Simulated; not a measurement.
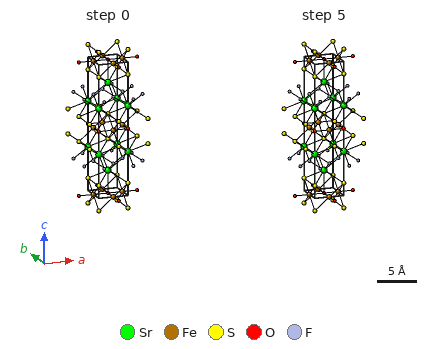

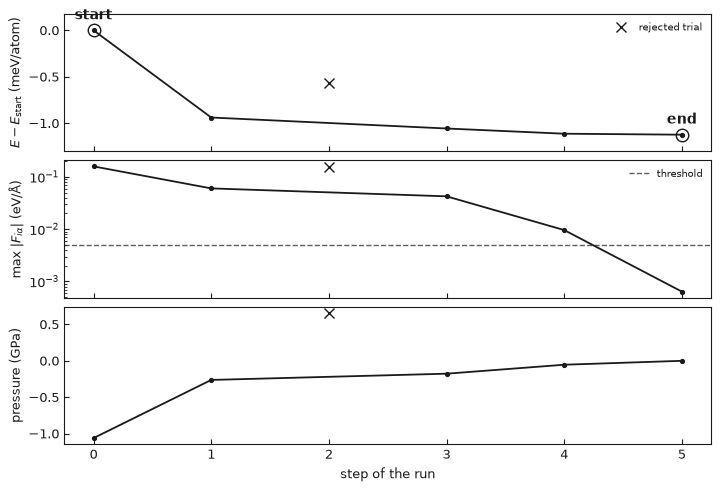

First and last geometry of a relaxation of a crystal of Sr₂Fe₂S₂OF₂ (set up in I4/mmm), with the history of the run. A ball-and-stick model of the conventional cell (2 times the calculation's cell), seen slightly off an axis. Lengths and directions refer to the drawn axes.

These are results of DFT r2SCAN, scalar-relativistic, plane waves, PAW, not measurements. Settings: plane-wave cutoff 500 eV; k-point mesh 12 × 12 × 12; occupations gaussian; smearing width 0.1 eV; collinear spin; cell and atoms relaxed; force threshold 0.005 eV/Å; at most 80 steps.

Question: Read the history and describe the run.

Answer: The run was cut off at its time limit before it had confirmed the relaxation, so the last structure need not be the relaxed one. The energy falls by 1.1 meV per atom in 4 accepted moves (5 points after the start). The largest force component goes from 0.16 to 0.00064 eV/Å. The pressure goes from −1.06 to 0.00 GPa. The line search rejected the trial step at point 2 of the run, counted from 0. The largest moves relative to the cell, 0.018 Å, are those of S atoms. By element the largest moves are S 0.018 Å, Sr 0.004 Å. Fe and O and F stay in place. The volume changes by −0.8 %, with a = b 4.040 → 4.015 Å (−0.6 %), c 17.998 → 18.065 Å (+0.4 %). Near-neighbour distances that change, for instance: Fe–S 2.633 → 2.616 Å, Fe–O 2.020 → 2.008 Å, O–Sr 3.078 → 3.085 Å, S–Sr 3.177 → 3.169 Å. The space group stays I4/mmm (No. 139). Cost: 34 min on 2 threads of Arm Neoverse V1, with other jobs on the host, peak memory 2.5 GiB.

| step | E − E(0), meV/atom | largest force component, eV/Å | pressure, GPa | volume, Å³/atom | note |
| --- | --- | --- | --- | --- | --- |
| 0 | 0.00 | 0.1593 | -1.06 | 16.320 |  |
| 1 | -0.94 | 0.0604 | -0.26 | 16.239 |  |
| 2 | -0.57 | 0.1534 | 0.66 | 16.020 | rejected |
| 3 | -1.06 | 0.0426 | -0.18 | 16.219 |  |
| 4 | -1.11 | 0.0096 | -0.05 | 16.193 |  |
| 5 | -1.12 | 0.0006 | 0.00 | 16.182 |  |
